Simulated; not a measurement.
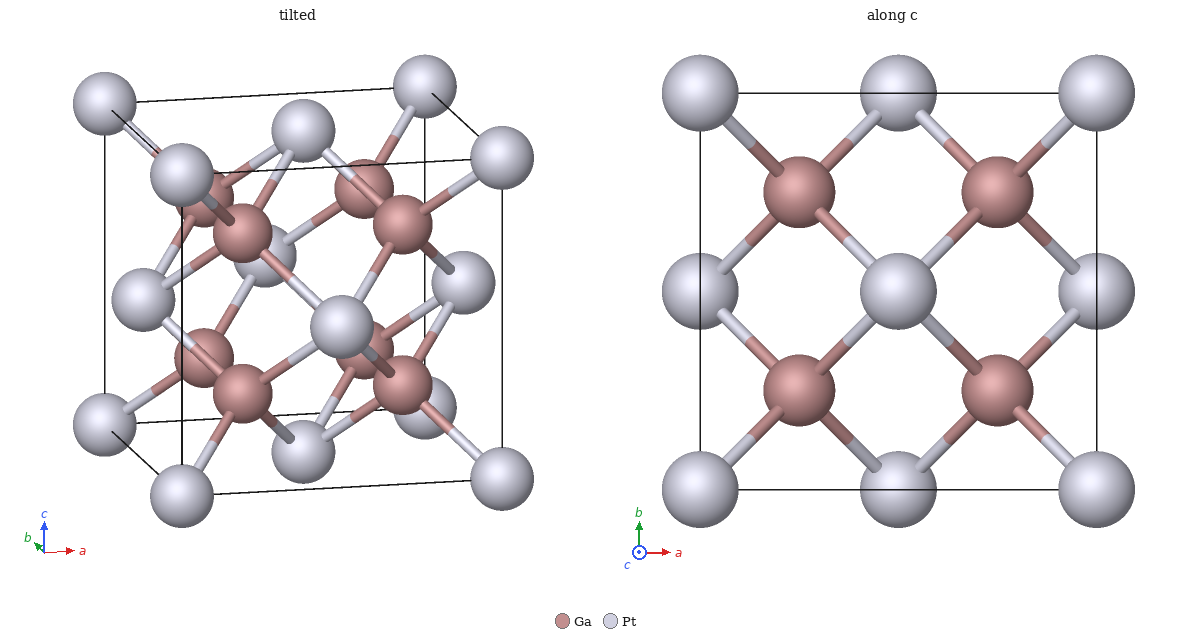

A ball-and-stick picture of a crystal structure, seen slightly off an axis and along the c axis. The frame is the conventional unit cell; atoms at its boundary are shown with their periodic copies. Cell: a = 5.92 Å, b = 5.92 Å, c = 5.92 Å, α = 90.00°, β = 90.00°, γ = 90.00°.

Starting structure: a structure as deposited in the Crystallography Open Database. Earlier steps of the study may have refined or changed the cell and positions. It went into a calculation with the program.

> Describe the crystal.

Its composition is Ga2Pt. It is face-centred cubic, space group Fm-3m (No. 225). In terms of structure types, this is fluorite (CaF₂ type). With Z = 4, the cell contains 8 Ga, 4 Pt. Ga is surrounded by four Pt in a tetrahedral arrangement at about 2.6 Å. Around each Pt lie eight Ga in a cubic arrangement at about 2.6 Å. The bonds build a three-dimensional framework.

Setup: DFT PBEsol, scalar-relativistic, plane waves, PAW; plane waves up to 420 eV, k-points about 0.15 Å⁻¹ apart, Gaussian smearing of 0.1 eV, no spin polarisation.

> Predict the gap.

A metal: bands cross the Fermi level.

> Predict the Bader charges.

Ga +0.66 e; Pt -1.32 e.

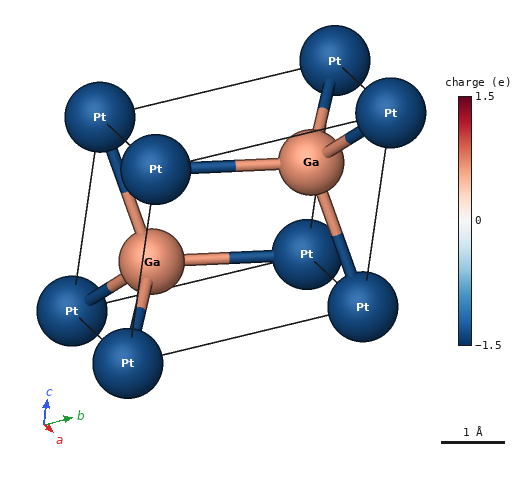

The atoms coloured by those charges. The run's cell of 3 atoms is drawn, so axes and origin can differ from the first picture.

> Does the calculation find this structure at rest?

Yes. All forces vanish to within 0.01 eV/Å. The pressure is 0.0 GPa, close to zero.

Cost: a run of the PBEsol single point behind this (3 atoms in its input) took 40 s of wall time on one thread of Arm Neoverse V1, with a peak memory of 0.41 GiB. Launch command: `dft run input.yaml --threads 1 --pin off --max-ram 2560MiB --backend cpu --events-out ev --progress --plain --runs-dir out`. The host was shared with other jobs. The program was a development build.
